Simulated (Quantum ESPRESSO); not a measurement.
**A series of single points on K2Te**

System: K2Te (3 atoms in the cell).
Method: Kohn-Sham DFT of a periodic cell, LDA, GBRV 1.5 LDA, no spin polarisation (Quantum ESPRESSO 7.5).

The 7 runs differ only in the geometry, by an even scaling of the cell at fixed fractional positions. The structure derives from an entry of the Crystallography Open Database.

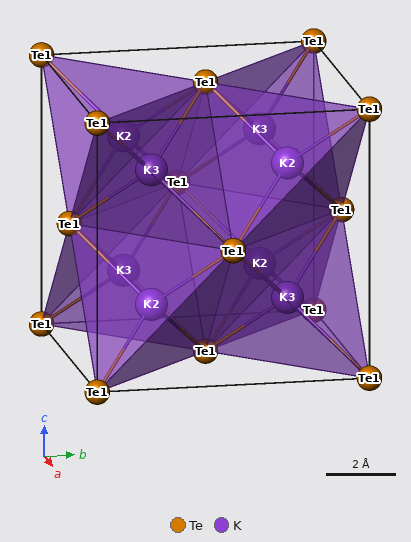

Figure 1. The structure of run 4 (polyhedral view of the cell 4 times as large as that of the calculation, set on its symmetry axes, seen slightly off an axis; polyhedra are completed across the faces of the cell; atoms are numbered from 1 in the order of the input). An atom can appear more than once, as a periodic image.

**Input of run 4**
```
&CONTROL
  calculation = 'scf'
  prefix = 'pwscf'
  outdir = './tmp'
  pseudo_dir = './pseudo'
  tstress = .true.
  disk_io = 'nowf'
/
&SYSTEM
  ibrav = 0
  nat = 3
  ntyp = 2
  ecutwfc = 45
  ecutrho = 360
  nbnd = 19
  occupations = 'smearing'
  smearing = 'fd'
  degauss = 0.00367493
/
&ELECTRONS
  conv_thr = 6d-10
  electron_maxstep = 120
  mixing_beta = 0.5
/
ATOMIC_SPECIES
Te   127.6000 te_lda_v1.uspp.F.UPF
K     39.0983 k_lda_v1.4.uspp.F.UPF
CELL_PARAMETERS angstrom
   0.0000000000    4.0760000000    4.0760000000
   4.0760000000    0.0000000000    4.0760000000
   4.0760000000    4.0760000000    0.0000000000
ATOMIC_POSITIONS crystal
Te     0.0000000000    0.0000000000    0.0000000000
K      0.7500000000    0.7500000000    0.7500000000
K      0.2500000000    0.2500000000    0.2500000000
K_POINTS automatic
6 6 6 0 0 0
```

Command:
```bash
OMP_NUM_THREADS=1 mpirun -n 2 pw.x -nk 2 -in pw.in > pw.out
```

Run 2 differs from it as follows:
```diff
-   0.0000000000    4.0760000000    4.0760000000
-   4.0760000000    0.0000000000    4.0760000000
-   4.0760000000    4.0760000000    0.0000000000
+   0.0000000000    4.0209121660    4.0209121660
+   4.0209121660    0.0000000000    4.0209121660
+   4.0209121660    4.0209121660    0.0000000000
```

**Results, with one run withheld**

| run | volume per atom (Å³) | free energy per atom, from the lowest run given (meV) | pressure (GPa) | gap on the mesh (eV) |
| --- | --- | --- | --- | --- |
| 1 | 42.436 | 0.00 | −0.54 | 2.10 |
| 2 | 43.339 | ? | ? | ? |
| 3 | 44.242 | 7.47 | −1.11 | 2.01 |
| 4 | 45.145 | 13.37 | −1.34 | 1.96 |
| 5 | 46.048 | 20.61 | −1.55 | 1.92 |
| 6 | 46.951 | 28.94 | −1.74 | 1.88 |
| 7 | 47.854 | 38.32 | −1.90 | 1.84 |

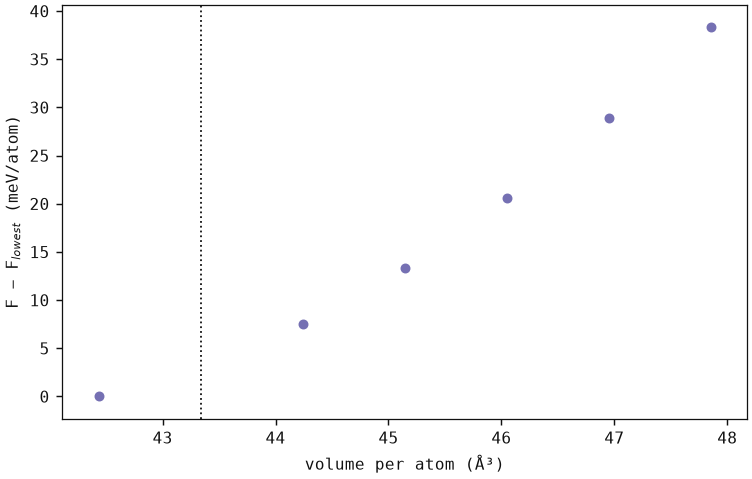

Figure 2. Free energy per atom of the runs given; the dotted line marks run 2.

Fit the runs given and predict run 2.

A cubic polynomial in V^(−2/3) (the Birch–Murnaghan form), fitted to the 6 runs given, misses them by at most 0.02 meV per atom. With x = V^(−2/3) − 0.07859 Å⁻², it reads F = 15.216 − 6647 x + 6.7432e+05 x² − 3.6155e+05 x³ (meV per atom). At run 2 it gives 2.94 meV per atom, and the run itself gives 2.87. The slope of the fit gives a pressure −dF/dV of −0.67 GPa there, and the run prints −0.84 GPa. The two needn't agree exactly: the fit is approximate, and the printed stress carries an error of its own. The fit has no minimum inside this range. The gap on the mesh goes, without turning, from 2.10 eV in run 1 to 1.84 eV in run 7; run 2 has 2.05 eV. These are gaps of this functional on this mesh, which can miss the band edges; they aren't the measured gap.

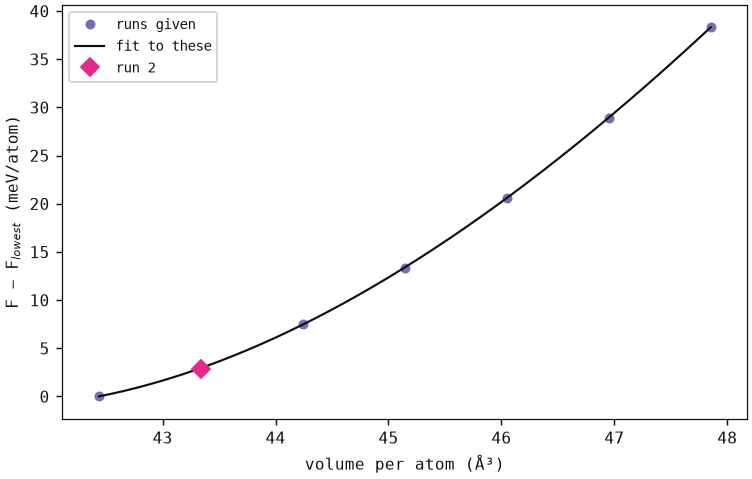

Figure 3. The fit and the withheld run.

**Some lines of the output (run 2)**
```
[...]
     total energy              =    -140.57995182 Ry
     total energy              =    -140.68747714 Ry
     total energy              =    -140.69622067 Ry
     total energy              =    -140.69696487 Ry
     total energy              =    -140.69703057 Ry
     total energy              =    -140.69704047 Ry
     total energy              =    -140.69704293 Ry
     total energy              =    -140.69704305 Ry
     total energy              =    -140.69704308 Ry
     the Fermi energy is     3.0333 ev
!    total energy              =    -140.69704308 Ry
     The total energy is F=E-TS. E is the sum of the following terms:
     Computing stress (Cartesian axis) and pressure
          total   stress  (Ry/bohr**3)                   (kbar)     P=       -8.40
```

Cost: 7 timed runs behind this (LDA single point; inputs of 3 atoms) needed 50 to 70 s of wall time each (median 65 s), on 2 MPI ranks of AMD EPYC 7571. The hosts were shared, so the times are rough.
